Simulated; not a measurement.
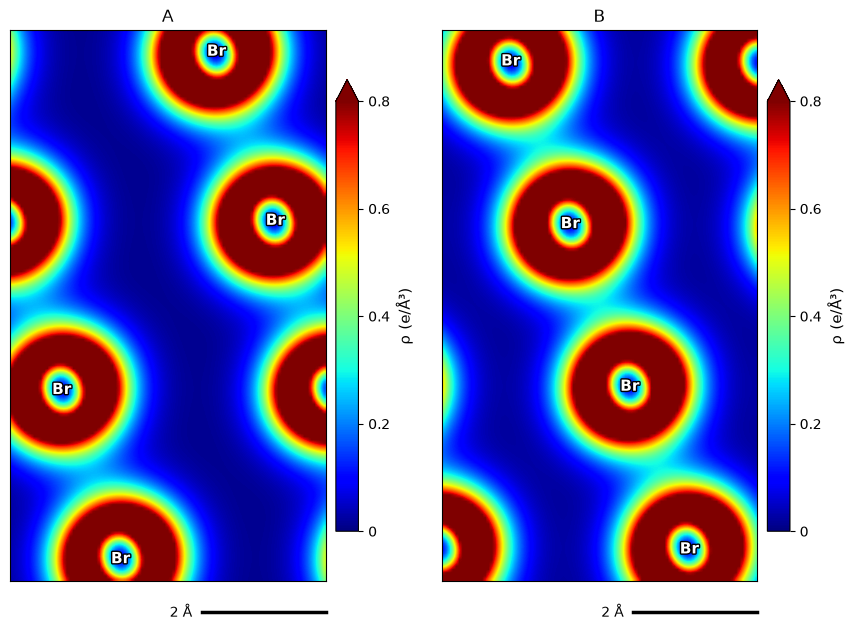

Br. The valence electron density of two cells that differ in size and shape, on the (011̄) plane of each (indices in the axes of the calculation cell), at one length scale and on one colour scale; one has 27.8 and the other 32.5 Å³ an atom.

The calculation used DFT PBE+D3(BJ), scalar-relativistic, plane waves, PAW.

Core electrons are frozen (PAW), and the valence fields are smoothed inside the atomic spheres.

The larger cell:

```cif
data_structure
_symmetry_space_group_name_H-M 'P 1'
_symmetry_Int_Tables_number 1
_cell_length_a 4.3981
_cell_length_b 4.3981
_cell_length_c 4.3981
_cell_angle_alpha 141.629
_cell_angle_beta 141.629
_cell_angle_gamma 55.388
_cell_volume 32.54
loop_
_atom_site_label
_atom_site_type_symbol
_atom_site_fract_x
_atom_site_fract_y
_atom_site_fract_z
_atom_site_occupancy
Br1 Br 0.00000 0.00000 0.00000 1
```

The smaller cell: a = 4.066 Å, b = 4.066 Å, c = 4.066 Å, α = 139.78°, β = 139.78°, γ = 58.18°.

Which panel shows the smaller cell, and what does the compression change?

Panel B is the smaller cell, by 15 % in volume. From the larger cell to the smaller, the shortest Br–Br contact goes from 2.89 to 2.80 Å, and the density at its midpoint from 0.25 to 0.29 e/Å³; the pressure goes from −1.7 to 2.0 GPa.

Timing: of two timed runs behind this (PBE+D3(BJ) single point), the shorter needed 8.8 s of wall time and the longer 9.6 s, on one thread of Intel Xeon 6975P-C (Granite Rapids). Launch command: `dft run input.yaml --threads 1 --pin off --max-ram 2048MiB --backend cpu --events-out ev --progress --plain --runs-dir out`. The hosts were shared, so the times are rough. The program was a development build.
